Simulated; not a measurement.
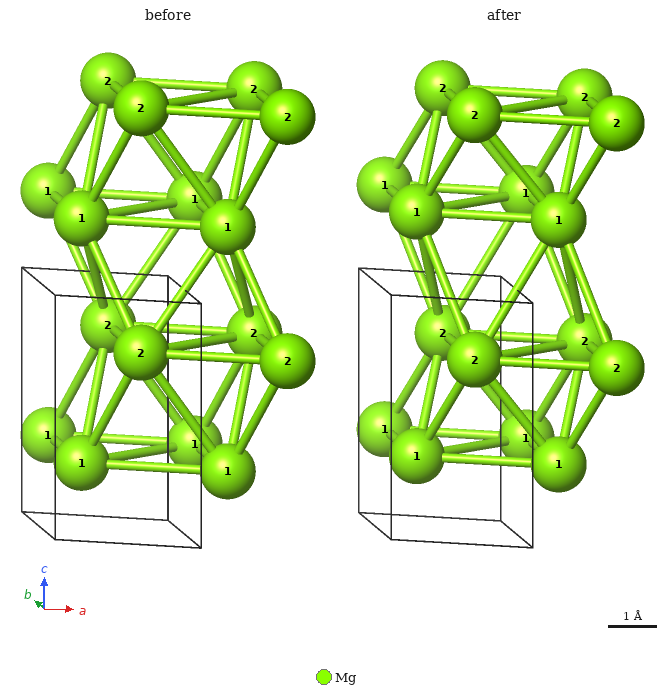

Left: a symmetric starting cell of Mg. Right: the same structure after one change, at the same scale. Style: ball-and-stick. Shown: the cell of the calculation, repeated 2 × 2 × 2 with one cell outlined, slightly off an axis.

Method: DFT PBE, scalar-relativistic, plane waves, PAW. (plane-wave cutoff 420 eV; k-point mesh 15 × 15 × 8; occupations gaussian; smearing width 0.1 eV; no spin polarisation)

### Which change leads from the left to the right?

The cell is strained by +0.1 % along c and −2.9 % across it (volume −5.7 %) and atoms are displaced by 0.15 Å relative to the cell: Mg1 0.15 Å along +c. No relaxation follows. The starting cell wasn't computed here and needn't be at equilibrium, so the pressure needn't be due to the change alone.

### What does the change do?

The pressure is 3.2 GPa (not all of it need come from the change, since the unchanged cell can be under pressure at this level too). The principal stresses (compression positive) are 2.6 GPa along c and 3.5 GPa across it. The largest forces, 0.91 eV/Å, act on Mg1 and Mg2; on Mg1 it points along −c. The forces point straight back along the displacements (cosine −1.00). Some distances before and after: Mg–Mg 3.197 → 2.925 to 3.419 Å, Mg–Mg 3.209 → 3.115 Å. The space group (tolerance 0.01 Å) goes from P6_3/mmc (No. 194) to P-3m1 (No. 164).

Cost: the PBE single point behind this (2 atoms in its input) took 13 s of wall time on one thread (processor not recorded). Command: `dft run input.yaml --threads 1 --pin off --max-ram 1331MiB --backend cpu --events-out ev --progress --plain --runs-dir out`. The program was a development build.
